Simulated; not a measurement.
A periodic structure is given below.

```yaml
crystal:
  lattice:
    - [3.01971, 0.00000, 0.00000]
    - [0.00000, 3.01971, 0.00000]
    - [0.00000, 0.00000, 3.88772]
  atoms:
    - { symbol: Hg, position: [0.00000, 0.00000, 0.00000] }
    - { symbol: Pt, position: [0.50000, 0.50000, 0.50000] }
```

What would you see if this were drawn?

Answer. The formula is HgPt. It is primitive tetragonal, space group P4/mmm (No. 123). The prototype is CuAu (L1₀) type. It has 2 atoms to the cell (1 Hg, 1 Pt). Hg bonds to eight Pt and four Hg in a cuboctahedral arrangement (2.89 Å to Pt, 3.02 Å to Hg). Pt bonds to eight Hg and four Pt in a cuboctahedral arrangement (2.89 Å to Hg, 3.02 Å to Pt). The bonds build a three-dimensional framework.

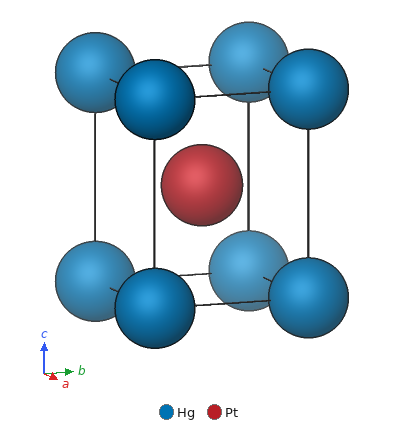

View slightly off an axis, drawn as a spheres-only model. Thin lines show the conventional unit cell, with boundary atoms drawn in all their periodic places.

Starting structure: a structure as deposited in the Crystallography Open Database. The cell was then strained or its atoms displaced on purpose. It was run through an electronic-structure code as a DFT input.

The run behind this (2 atoms in its input) took 95 s of wall time on one thread (processor not recorded). Launch command: `dft run input.yaml --threads 1 --pin off --max-ram 2048MiB --backend cpu --events-out ev --progress --plain --runs-dir out`. The program was a development build.
